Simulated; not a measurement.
# Calculations on CaGe2Pd2

## 1. Relaxation

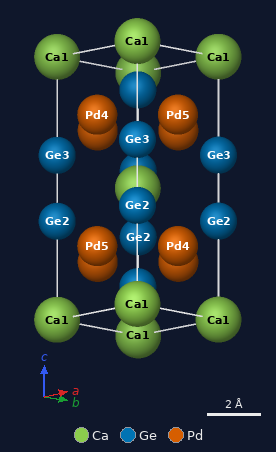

Starting structure of a crystal of CaGe2Pd2 (set up in I4/mmm). A spheres-only model of the conventional cell (2 times the calculation's cell), seen from a free direction. Lengths and directions refer to the drawn axes.

Case: volume × 1.06, shape and atoms relaxed.

These are results of DFT PBEsol, scalar-relativistic, plane waves, PAW, not measurements.

Input file:
```yaml
crystal:
  lattice:
    - [-2.1813793033, 2.1813793033, 5.1243727357]
    - [2.1813793033, -2.1813793033, 5.1243727357]
    - [2.1813793033, 2.1813793033, -5.1243727357]
  atoms:
    - { symbol: Ca, position: [0.0, 0.0, 0.0] }
    - { symbol: Ge, position: [0.3744764402, 0.3744764402, 0.0] }
    - { symbol: Ge, position: [0.6255235598, 0.6255235598, 0.0] }
    - { symbol: Pd, position: [0.75, 0.25, 0.5] }
    - { symbol: Pd, position: [0.25, 0.75, 0.5] }
basis:
  ecutwfc: 420
kpoints:
  mp_grid: { grid: [12, 12, 12] }
hamiltonian:
  xc: pbesol
scf:
  occupations: { method: gaussian, width: 0.1 }
output:
  forces: true
  stress: true
  eigenvalues: true
relax:
  adjacent_minimum: "off"
  f_tol: 0.01
  max_steps: 30
  cell: { stress_tol: 0.1, fix: [volume] }
```

Command:
```bash
dft run input.yaml --threads 2 --pin off --max-ram 5120MiB --backend cpu --events-out ev --progress --plain --runs-dir out
```

Predict the outcome.

The largest moves relative to the cell, 0.019 Å, are those of Ge2 and Ge3. Ge2 goes along −c. Pd and Ca stay in place. The drawn cell changes at constant volume: a = b 4.363 → 4.372 Å (+0.2 %), c 10.249 → 10.204 Å (−0.4 %). Among the contacts that change: Ca1–Ge2 3.838 → 3.802 Å, Ge2–Ge3 2.573 → 2.600 Å, Ca1–Ge2 (another image) 3.342 → 3.354 Å, Ge2–Pd4 2.527 → 2.519 Å. The space group stays I4/mmm (No. 139). Over 2 accepted moves (3 points after the start) the energy falls by 0.6 meV per atom. The largest force component goes from 0.17 to 0.00063 eV/Å. The pressure goes from −5.23 to −4.88 GPa. The SCF was repeated once at an unchanged geometry on a basis and grid sized afresh for the cell, which shifted the energy by less than 0.05 meV per atom at most.

History of the run:

| step | E − E(0), meV/atom | largest force component, eV/Å | pressure, GPa | note |
| --- | --- | --- | --- | --- |
| 0 | 0.00 | 0.1713 | -5.23 |  |
| 1 | -0.54 | 0.0561 | -5.01 |  |
| 2 | -0.63 | 0.0006 | -4.88 |  |
| 3 | -0.63 | 0.0006 | -4.88 | same geometry, new basis |

## 2. Relaxation

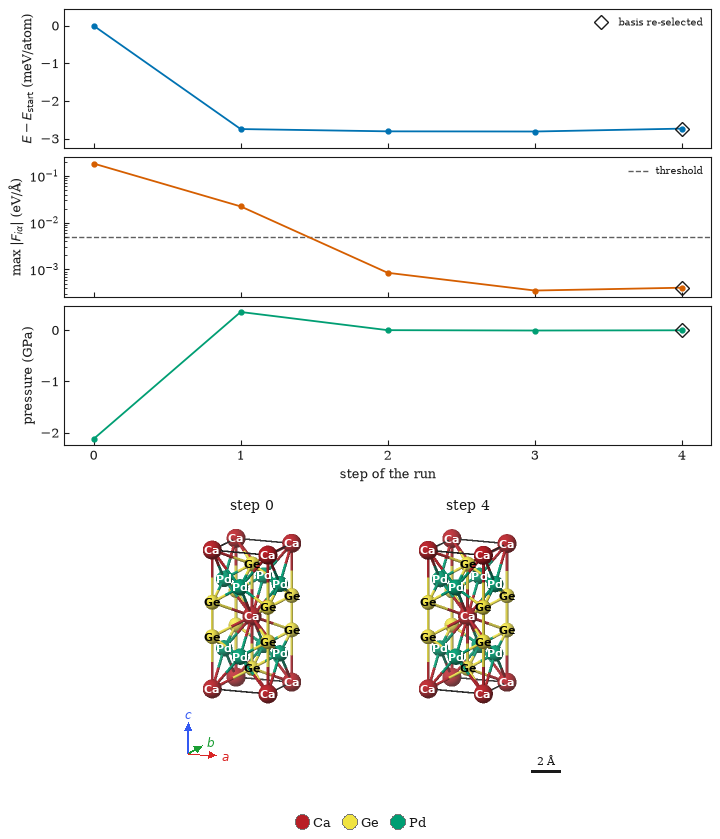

First and last geometry of a relaxation of solid CaGe₂Pd₂ (set up in I4/mmm), with the history of the run. A ball-and-stick model of the conventional cell (2 times the calculation's cell), seen slightly off an axis. Lengths and directions refer to the drawn axes.

Computed with DFT PBEsol, scalar-relativistic, plane waves, PAW.

The input:
```yaml
crystal:
  lattice:
    - [-2.1545804327, 2.1545804327, 5.0560525547]
    - [2.1545804327, -2.1545804327, 5.0560525547]
    - [2.1545804327, 2.1545804327, -5.0560525547]
  atoms:
    - { symbol: Ca, position: [0.0, 0.0, 0.0] }
    - { symbol: Ge, position: [0.3762142, 0.3762142, 0.0] }
    - { symbol: Ge, position: [0.6237858, 0.6237858, 0.0] }
    - { symbol: Pd, position: [0.75, 0.25, 0.5] }
    - { symbol: Pd, position: [0.25, 0.75, 0.5] }
basis:
  ecutwfc: 420
kpoints:
  mp_grid: { grid: [12, 12, 12] }
hamiltonian:
  xc: pbesol
scf:
  occupations: { method: gaussian, width: 0.1 }
output:
  forces: true
  stress: true
  eigenvalues: true
  write_density: true
  write_potential: true
  elf: true
  volumetric_format: npy
relax:
  adjacent_minimum: "off"
  f_tol: 0.005
  max_steps: 80
  cell: { stress_tol: 0.05 }
```

Launched with:
```bash
dft run input.yaml --threads 2 --pin off --max-ram 5120MiB --backend cpu --events-out ev --progress --plain --runs-dir out
```

Did the run converge, and what did it change?

Answer. It converged. After 3 accepted moves (4 points after the start) the energy has fallen by 2.7 meV per atom. Largest force component: 0.18 eV/Å at the start, 0.00041 eV/Å at the end. Pressure: −2.12 GPa at the start and 0.00 GPa at the end. At 1 point the geometry stayed and the basis and grid were re-selected for the new cell (energy shift of 0.1 meV per atom at most each time). The atoms keep their places relative to the cell (all moves are under 0.005 Å). The volume changes by −2.0 %, with a = b 4.309 → 4.270 Å (−0.9 %), c 10.112 → 10.094 Å (−0.2 %). Some distances before and after: Ca1–Ge2 3.294 → 3.268 Å, Ge2–Pd4 2.504 → 2.486 Å, Ca1–Pd4 3.322 → 3.305 Å, Ca1–Ge2 (another image) 3.804 → 3.797 Å. The space group stays I4/mmm (No. 139).

| step | E − E(0), meV/atom | largest force component, eV/Å | pressure, GPa | volume, Å³/atom | note |
| --- | --- | --- | --- | --- | --- |
| 0 | 0.00 | 0.1842 | -2.12 | 18.777 |  |
| 1 | -2.75 | 0.0223 | 0.35 | 18.346 |  |
| 2 | -2.81 | 0.0008 | 0.00 | 18.403 |  |
| 3 | -2.81 | 0.0004 | -0.01 | 18.403 |  |
| 4 | -2.73 | 0.0004 | 0.00 | 18.403 | same geometry, new basis |

## 3. A change

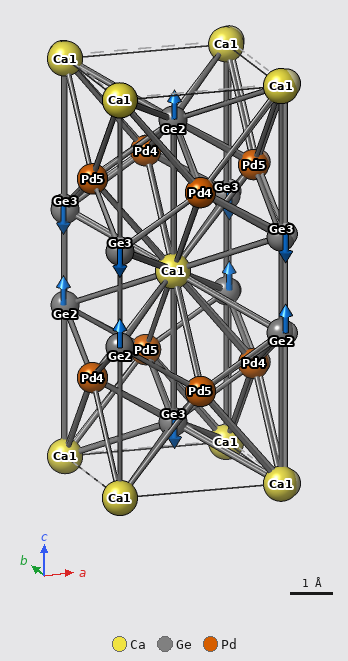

Solid CaGe₂Pd₂ (set up in I4/mmm), drawn pale, and a changed version of it, drawn solid. The blue arrows show how the atoms are displaced (without the part that the change of the cell carries along), magnified 20 times. Style: ball-and-stick. Shown: the conventional cell (2 times the calculation's cell), slightly off an axis. Lengths and directions refer to the drawn axes.

Computed with DFT PBEsol, scalar-relativistic, plane waves, PAW. Settings: plane-wave cutoff 420 eV; k-point mesh 12 × 12 × 12; occupations gaussian; smearing width 0.1 eV; no spin polarisation.

### Describe the change and its computed effect.

The volume is changed by −6.0 %. The cell's shape and the atoms are relaxed at that volume. It costs 22.6 meV per atom. Pressure: 0.0 GPa before, 6.9 GPa after. The drawn cell changes as follows: a = b 4.270 → 4.151 Å (−2.8 %), c 10.094 → 10.042 Å (−0.5 %); the volume changes by −6.0 %. The largest moves relative to the cell, 0.038 Å, are those of Ge2 and Ge3. Ge2 goes along +c. Pd and Ca stay in place. Among the bonded contacts that change: Ca–Ge 3.268 → 3.173 Å, Ge–Ge 2.500 → 2.412 Å, Ca–Pd 3.305 → 3.257 Å, Ge–Pd 2.486 → 2.451 Å. The space group stays I4/mmm (No. 139).

Wall time of the runs with 5 atoms in the input: PBEsol fixed-volume relaxation (2 runs), 66 to 80 s each on 2 threads of Arm Neoverse V2; PBEsol single point, 73 s on 2 threads of Arm Neoverse V2; PBEsol cell relaxation, 84 s on 2 threads of Intel Xeon Platinum 8223CL (Skylake/Cascade Lake). Each time covers all that its run computed. The hosts were shared, so the times are rough. The program was a development build.
